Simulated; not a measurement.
**Band-structure calculation, with input and output: AgCl**

- system: AgCl (Cmcm, 4 atoms in the cell)
- method: DFT, PBEsol, PAW with the program's default frozen-core files, scalar-relativistic, no spin polarisation

The structure derives from a Materials Project entry. It belongs to a series of runs on one base structure; here: PAW files in place of LAPW. Figures and captions count atoms from 1; the log counts them from 0 in places.

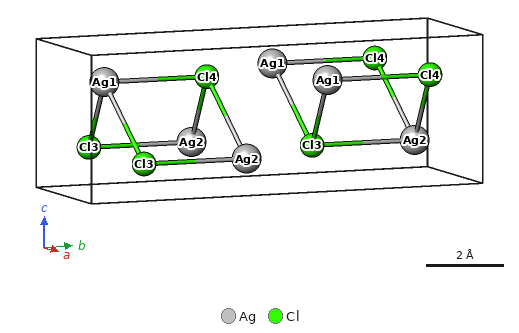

**Figure 1.** The input geometry (ball-and-stick view of the cell 2 times as large as that of the calculation, set on its symmetry axes, seen slightly off an axis; atoms are numbered from 1 in the order of the input).

**Results in brief**

- outcome: converged
- space group (tolerance 0.01 Å): Cmcm (63)
- electrons treated: 52
- free energy: −17167.5034 eV
- Fermi energy: 8.819 eV
- pressure: −2.89 GPa
- field gradient V_zz (10²¹ V/m²): Ag 4.78, Ag 4.78, Cl −5.62, Cl −5.62
- electronic character: gap of 0.31 eV
- largest force (length of the vector): 0.025 eV/Å
- hardware: 1 thread of Intel Xeon @ 2.90GHz (Ice Lake), 64 GiB of memory available, shared host
- wall time: 42 s
- peak memory: 0.6 GiB

Warnings of the run: the field gradients leave out spin–orbit coupling.

**Input**
```yaml
crystal:
  lattice:
    - [1.870909703, -5.5565952358, 0.0]
    - [1.870909703, 5.5565952358, 0.0]
    - [0.0, 0.0, 3.92403735]
  atoms:
    - { symbol: Ag, position: [0.3965554, 0.6034446, 0.75] }
    - { symbol: Ag, position: [0.6034446, 0.3965554, 0.25] }
    - { symbol: Cl, position: [0.86544873, 0.13455127, 0.25] }
    - { symbol: Cl, position: [0.13455127, 0.86544873, 0.75] }
kpoints:
  mp_grid: { grid: [9, 9, 8] }
  band_path:
    path:
      - [0.0, 0.0, 0.0]
      - [-0.5, 0.5, 0.0]
      - [-0.2783418463, 0.7216581537, 0.0]
      - [0.2783418463, 0.2783418463, 0.0]
      - [0.0, 0.0, 0.0]
      - [0.0, 0.0, 0.5]
      - [0.2783418463, 0.2783418463, 0.5]
      - [-0.2783418463, 0.7216581537, 0.5]
      - [-0.5, 0.5, 0.5]
    npoints: 14
scf:
  occupations: { method: fermi_dirac, width: 0.03 }
hamiltonian:
  xc: pbesol
  pseudopotentials: { kind: paw }
output:
  forces: true
  stress: true
  eigenvalues: true
  efg: { contact_densities: true }
  populations: true
  bader: true
  dos: { projected: true, de: 0.2, e_range: [-14, 8] }
  write_density: true
  write_potential: true
  elf: true
  volumetric_format: npy
```

Run as:
```bash
dft run input.yaml --threads 1 --pin off --max-ram 6144MiB --backend cpu --events-out ev --progress --plain --runs-dir out
```

**Log**
```
Ag: output.efg is read without spin–orbit coupling, which moves field gradients at and beside such atoms by some per cent and up to a factor of two; PAW files take it under magnetization.noncollinear and magnetization.spin_orbit
Engine: dft, x86_64-unknown-linux-gnu
Pseudopotentials: kind: paw
Pseudopotential: Ag, paw, valence charge 19, recommended cutoff 420 eV (normal), Ag.paw
Pseudopotential: Cl, paw, valence charge 7, recommended cutoff 420 eV (normal), Cl.paw
Functional definition: PBEsol
  exchange = pbesol_x
  correlation = pbesol_c
Crystal: 4 atoms, lattice volume = 81.588 Å³
Basis set: ecut = 420 eV, 1593 PW (Γ), exchange–correlation on 80×80×54 points (8 copies of the dense FFT grid, shifted against one another)
Bands: 32, of which v1, the nominal top of the filled ones, is band 26 counted from 1 (25 counted from 0)
Symmetry: 8 space group operations
Space group: Cmcm (ITA 63), of the structure as read, at distance tolerance 4.3e-5 Å
k-points: 125 of 648
Non-local potential: Ag, projectors of the file, l = 0: 3, l = 1: 2, l = 2: 2, l = 3: 1
Non-local potential: Cl, projectors of the file, l = 0: 2, l = 1: 2, l = 2: 2
PAW form: soft (Blöchl's): semilocal exchange-correlation on the pseudo side does not see the compensation charge
PAW frozen core: Ag, regenerated for the run's functional, and the local potential with it (the file was generated under x = pbe(κ = 0.804, μ = 0.2195149727645171), c = pbe(β = 0.06672455060314922))
PAW frozen core: Cl, regenerated for the run's functional, and the local potential with it (the file was generated under x = pbe(κ = 0.804, μ = 0.2195149727645171), c = pbe(β = 0.06672455060314922))
PAW one-centre angular grid: Ag, 590 points (default); XC on 64 Gauss nodes
PAW one-centre angular grid: Cl, 110 points (default); XC on 64 Gauss nodes
Initial density: superposition of atomic densities (neutral atoms: chi_scale 0, normalization atom), corrected by the library's trained network
Initial wavefunctions: pseudopotential atomic-orbital guess
Functional: x = pbesol(κ = 0.804, μ = 0.12345679012345678), c = pbesol(β = 0.046)
SCF iter   1: F=—  HF=-17167.520682 eV  |F-HF|=—  |Δ(HF+E_count)|=         —  Δρ=8.07e-3  dr2=5.88e-2  ethr=1.77e-3  ⟨swp⟩=5.9  Hψ=15144  notcnv=0  defer=1
preconditioner: auto → Resta (q_TF=auto, 2.531 Å⁻¹)  ε∞=6.9  [insulator: Δε(μ)=0.254 eV  Ē_g=10.196 eV  σ=0.030 eV  W_gap=0.95  n_scr=26 (ndim 8)  ℏωp=24.7 eV  f_vac=0.021  D(μ)=0.01/eV (n_scr^D=0)  ε∞_Penn≈6.9]
SCF iter   2: F=—  HF=-17167.505462 eV  |F-HF|=—  |Δ(HF+E_count)|=   1.52e-2  Δρ=2.87e-3  dr2=8.35e-3  ethr=1.13e-4  ⟨swp⟩=2.3  Hψ=7216  notcnv=0  defer=204
SCF iter   3: F=—  HF=-17167.503364 eV  |F-HF|=—  |Δ(HF+E_count)|=   2.10e-3  Δρ=8.78e-4  dr2=5.67e-4  ethr=1.61e-5  ⟨swp⟩=2.0  Hψ=5933  notcnv=0  defer=204
SCF iter   4: F=—  HF=-17167.503385 eV  |F-HF|=—  |Δ(HF+E_count)|=   2.12e-5  Δρ=3.01e-4  dr2=5.01e-5  ethr=1.09e-6  ⟨swp⟩=2.7  Hψ=6125  notcnv=0  defer=204
SCF iter   5: F=—  HF=-17167.503416 eV  |F-HF|=—  |Δ(HF+E_count)|=   3.13e-5  Δρ=4.68e-5  dr2=1.64e-6  ethr=9.63e-8  ⟨swp⟩=2.8  Hψ=6083  notcnv=0  defer=204
SCF iter   6: F=—  HF=-17167.503419 eV  |F-HF|=—  |Δ(HF+E_count)|=   2.48e-6  Δρ=9.96e-6  dr2=1.24e-7  ethr=3.15e-9  ⟨swp⟩=2.0  Hψ=5901  notcnv=0  defer=204
SCF iter   7: F=-17167.503419 eV  HF=-17167.503419 eV  |F-HF|=4.00e-9  |Δ(HF+E_count)|=   1.11e-7  Δρ=2.56e-6  dr2=6.46e-9  ethr=1.92e-10  ⟨swp⟩=11.3  Hψ=25150  notcnv=0
SCF 1 converged in 7 iterations: F = -17167.503419 eV  dr2 = 6.46e-9
  greatest PAW one-centre occupation: 1.001 electrons in one spin orbital (limit 2), on the Ag atom at site 1 (counted from 0), in its partial waves of l = 0
```

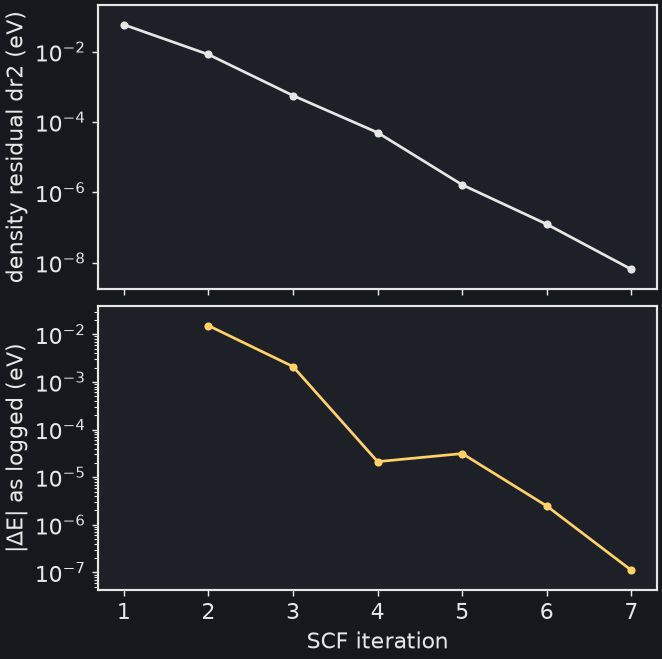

**Figure 2.** Convergence of the self-consistent field: density residual dr2 and size of the energy change against the SCF iteration. The residual falls at every step.

```
NSCF: frozen V_eff on 113 k-points
SCF converged after 7 iterations
Free energy (F): -17167.503419 eV
Harris-Foulkes:  -17167.503419 eV  (|F-HF|=4.00e-9)
Internal energy: -17167.503402 eV  (E = F + TS)
E sigma→0 (E₀):  -17167.503411 eV
Entropy (-TS):   -0.000017 eV (-0.004 meV/atom)
Fermi energy:    8.819268 eV
--- Per-component energies (eV) ---
  E_band       = -700.684431
  E_kinetic    = 1375.225708
  E_local      = -6397.719018  (includes V_loc(G=0)·N_el)
  E_nonlocal   = 230.611038
  E_hartree    = 2811.209624
  E_xc         = -574.376393
  E_vxc        = -704.927896  (∫ρ·V_xc dr)
  E_paw        = -8958.779139  (= ΣΔE_a)
  E_vpaw       = -826.293868  (= ΣTr[D̂ρ^β])
  E_aug_tail   = 0.000781  (compensation charges beyond the density's cutoff)
  E_ewald      = -5654.478346
  E_core_change = 0.802342  (= ΣΔE_core)
  E_smearing   = -0.000017  (= −TS)
  E_closure    = 0.000000  (closes the sum)
  Σ components = -17167.503419   (vs F -17167.503419, Δ=0.00e0)
--- Forces (eV/Å), atoms counted from 1 ---
  atom   1  Ag     0.00000000    -0.02028593     0.00000000
  atom   2  Ag     0.00000000     0.02028593     0.00000000
  atom   3  Cl     0.00000000    -0.02503197     0.00000000
  atom   4  Cl     0.00000000     0.02503197     0.00000000
  max |Σ_I F_I| component: 6.94e-18 eV/Å
--- Stress (GPa, compression-positive) ---
       -3.019439       0.000000       0.000000
        0.000000      -2.318900       0.000000
        0.000000       0.000000      -3.330865
  P = ⅓ Tr σ = -2.8897 GPa (-28.897 kbar)
--- PAW observables at the nuclei: V_zz in 10²¹ V/m², potentials from the cell's mean, atoms counted from 1 ---
  atom   1  Ag V_zz =    +4.781660   η = 0.0073   by run symmetry: allowed
            electrostatic potential = -7475.690024 V   contact ρ = 946935.215427 e/Å³
  atom   2  Ag V_zz =    +4.781660   η = 0.0073   by run symmetry: allowed
            electrostatic potential = -7475.690024 V   contact ρ = 946935.215427 e/Å³
  atom   3  Cl V_zz =    -5.623380   η = 0.2655   by run symmetry: allowed
            electrostatic potential = -1778.170882 V   contact ρ = 24020.780300 e/Å³
  atom   4  Cl V_zz =    -5.623380   η = 0.2655   by run symmetry: allowed
            electrostatic potential = -1778.170882 V   contact ρ = 24020.780300 e/Å³
--- Band table (eV; the first three rows and the last of 125) ---
  k-point 0: bands = ["-81.3691", "-81.3661", "-44.9589", "-44.9307", "-44.9273", "-44.9080", "-44.8887", "-44.8846", "-6.5376", "-5.9168", "4.0432", "5.1458", "5.3571", "5.4694", "5.4925", "5.6993", "5.8343", "5.9050", "6.1023", "6.1349", "6.2000", "6.3469", "6.4031", "6.8389", "6.9637", "7.1375", "8.9494", "11.6106", "16.1945", "16.7955", "18.3966", "18.5093"]
  k-point 1: bands = ["-81.3689", "-81.3662", "-44.9584", "-44.9350", "-44.9235", "-44.9084", "-44.8885", "-44.8848", "-6.4894", "-5.9101", "4.0822", "4.7975", "5.0480", "5.3711", "5.3828", "5.3910", "5.6732", "5.8559", "6.1094", "6.1527", "6.3232", "6.4350", "6.8678", "6.9542", "6.9852", "7.2926", "9.5368", "12.0055", "16.2598", "16.4558", "17.8290", "18.0438"]
  k-point 2: bands = ["-81.3686", "-81.3665", "-44.9568", "-44.9407", "-44.9193", "-44.9096", "-44.8880", "-44.8852", "-6.3594", "-5.9050", "4.1321", "4.1668", "4.6607", "4.8520", "4.8526", "5.2081", "5.7927", "5.8268", "6.1582", "6.2376", "6.3332", "6.4443", "7.0687", "7.1313", "7.7278", "7.7475", "10.6400", "12.9631", "15.4599", "16.4162", "17.0828", "17.2042"]
  k-point 124: bands = ["-81.3675", "-81.3675", "-44.9508", "-44.9508", "-44.9131", "-44.9131", "-44.8865", "-44.8865", "-6.0151", "-6.0151", "3.1561", "3.1561", "4.4278", "4.4278", "4.7265", "4.7265", "6.0752", "6.0752", "6.2020", "6.2020", "6.7603", "6.7603", "7.8310", "7.8310", "8.4863", "8.4863", "12.1475", "12.1475", "15.3256", "15.3256", "16.6756", "16.6756"]
--- Löwdin populations: 4 sites ---
  site symbol       q [e]
     0     Ag     18.4381
     1     Ag     18.4381
     2     Cl      7.4641
     3     Cl      7.4641
  spilling = 0.003761 (of n_electrons = 52.000000)
--- Bader charges: 4 sites ---
  site symbol  charge [e]  shift [e]
     0     Ag      0.5357     0.0002
     1     Ag      0.5357     0.0002
     2     Cl     -0.5357     0.0002
     3     Cl     -0.5357     0.0002
  estimated error of the sums over rays = 2.8e-4 e
```

**File bader_charges.tsv**
```
# site	symbol	x_ang	y_ang	z_ang	partial_charge_e	electrons	volume_ang3	relative_density_drop	shared_charge_e	partial_wave_shift_e
# quadrature_error_electrons = 2.8e-4
0	Ag	1.8709	1.1496	2.9430	0.53571	46.46429	18.43	-	0.53571	0.00022
1	Ag	1.8709	-1.1496	0.9810	0.53569	46.46431	18.43	-	0.53569	0.00022
2	Cl	1.8709	-4.0613	0.9810	-0.53571	17.53571	22.36	-	-0.53571	0.00022
3	Cl	1.8709	4.0613	2.9430	-0.53570	17.53570	22.36	-	-0.53570	0.00022
```

**File populations.tsv**
```
# site	symbol	l	j	q
# orbitals = lowdin
# n_electrons = 52.000000
# spilling = 0.003761
0	Ag	0_4S	-	1.997279
0	Ag	0_5S	-	0.514693
0	Ag	1_4P	-	5.998696
0	Ag	2_4D	-	9.927411
1	Ag	0_4S	-	1.997279
1	Ag	0_5S	-	0.514693
1	Ag	1_4P	-	5.998696
1	Ag	2_4D	-	9.927411
2	Cl	0_3S	-	1.936843
2	Cl	1_3P	-	5.527283
3	Cl	0_3S	-	1.936843
3	Cl	1_3P	-	5.527283
```

**File rho_z.tsv**
```
# z_ang	rho[e/angstrom^3]
# format = dft-planar-average/11
# lattice	1.870909703	-5.556595236	0.000000000
# lattice	1.870909703	5.556595236	0.000000000
# lattice	0.000000000	0.000000000	3.924037350
# sites	4
# site	47	1.870909703	1.149599543	2.943028013
# site	47	1.870909703	-1.149599543	0.981009337
# site	17	1.870909703	-4.061301344	0.981009337
# site	17	1.870909703	4.061301344	2.943028013
0.000000	2.163837e-1
0.145335	2.455641e-1
0.290669	3.437418e-1
0.436004	5.174079e-1
0.581339	7.402040e-1
0.726674	9.567193e-1
0.872008	1.104157e0
1.017343	1.136312e0
1.162678	1.042600e0
1.308012	8.533004e-1
1.453347	6.256545e-1
1.598682	4.219289e-1
1.744017	2.850220e-1
1.889351	2.234333e-1
2.034686	2.234333e-1
2.180021	2.850220e-1
2.325355	4.219289e-1
2.470690	6.256545e-1
2.616025	8.533004e-1
2.761360	1.042600e0
2.906694	1.136312e0
3.052029	1.104157e0
3.197364	9.567193e-1
3.342698	7.402040e-1
3.488033	5.174079e-1
3.633368	3.437418e-1
3.778703	2.455641e-1
```

**File v_z.tsv**
```
# z_ang	v_es[eV]	v_tot[eV]
# format = dft-planar-average/11
# xc	pbesol
# density_cutoff_ev	1680
# datasets	Ag=:simpson_from_first_knot:soft:shift=-955930	Cl=:simpson_from_first_knot:soft:shift=-342430
# lattice	1.870909703	-5.556595236	0.000000000
# lattice	1.870909703	5.556595236	0.000000000
# lattice	0.000000000	0.000000000	3.924037350
# sites	4
# site	47	1.870909703	1.149599543	2.943028013
# site	47	1.870909703	-1.149599543	0.981009337
# site	17	1.870909703	-4.061301344	0.981009337
# site	17	1.870909703	4.061301344	2.943028013
0.000000	1.037241e1	1.147197e0
0.145335	9.869880e0	4.931996e-1
0.290669	8.514633e0	-1.260683e0
0.436004	6.723670e0	-3.576247e0
0.581339	4.963720e0	-5.876064e0
0.726674	3.572386e0	-7.733084e0
0.872008	2.741715e0	-8.864608e0
1.017343	2.569727e0	-9.100920e0
1.162678	3.079404e0	-8.402530e0
1.308012	4.206923e0	-6.880605e0
1.453347	5.815069e0	-4.758585e0
1.598682	7.642420e0	-2.387160e0
1.744017	9.277339e0	-2.748507e-1
1.889351	1.024447e1	9.804021e-1
2.034686	1.024447e1	9.804021e-1
2.180021	9.277339e0	-2.748507e-1
2.325355	7.642420e0	-2.387160e0
2.470690	5.815069e0	-4.758585e0
2.616025	4.206923e0	-6.880605e0
2.761360	3.079404e0	-8.402530e0
2.906694	2.569727e0	-9.100920e0
3.052029	2.741715e0	-8.864608e0
3.197364	3.572386e0	-7.733084e0
3.342698	4.963720e0	-5.876064e0
3.488033	6.723670e0	-3.576247e0
3.633368	8.514633e0	-1.260683e0
3.778703	9.869880e0	4.931996e-1
```

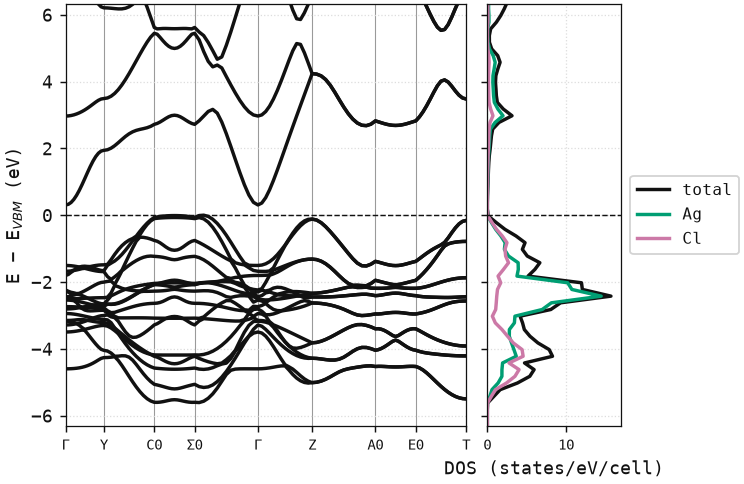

**Figure 3.** Band structure along Γ–Y–C0–Σ0–Γ–Z–A0–E0–T and density of states (projected on Löwdin-orthogonalised atomic shells), with energies from the valence-band top. There is a gap of 0.31 eV on this path, indirect, from between Σ0 and Γ to Γ.

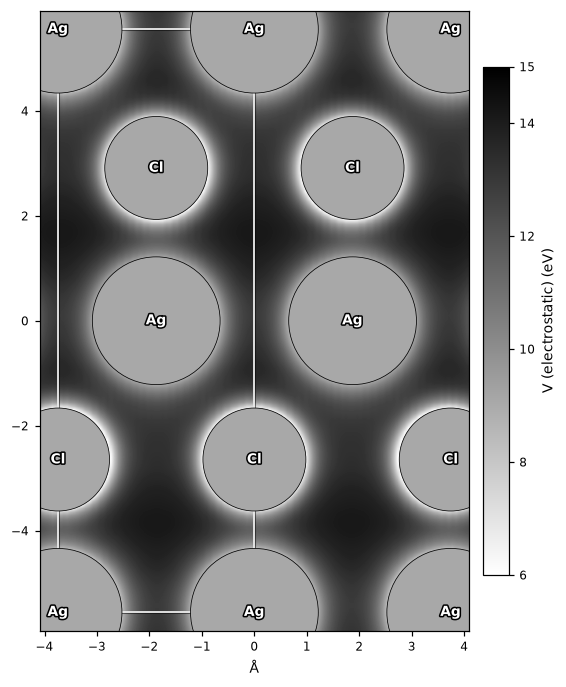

**Figure 4.** Electrostatic potential (local pseudopotential plus Hartree) felt by an electron on the (001) plane of the conventional cell. Grey discs, where drawn, cover atomic cores. Atoms in the plane: Ag and Cl. Outside the cores the potential energy rises away from the atoms and is highest about 2.3 Å from the nearest atoms; outside the discs it spans about 8 eV, and its zero is arbitrary. Core electrons are frozen (PAW), so the fields are smoothed inside the atomic spheres.

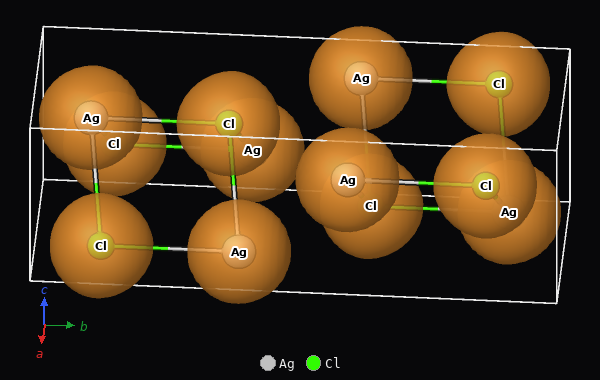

**Figure 5.** Isosurface of the valence charge density (pseudo) at 0.4 e/Å³ (orange), seen at an oblique angle. Sticks mark near contacts. The outline is the cell set on symmetry axes. At this value the density breaks into separate islands; it holds about 85 % of the electrons treated as valence (semicore included). It is pinched off along the Ag–Cl (2.73 Å) and Ag–Cl (2.91 Å) contacts. On the grid the lowest density along these lines, outside the cores, is 0.25 e/Å³ (Ag–Cl, 2.73 Å) and 0.17 e/Å³ (Ag–Cl, 2.91 Å).
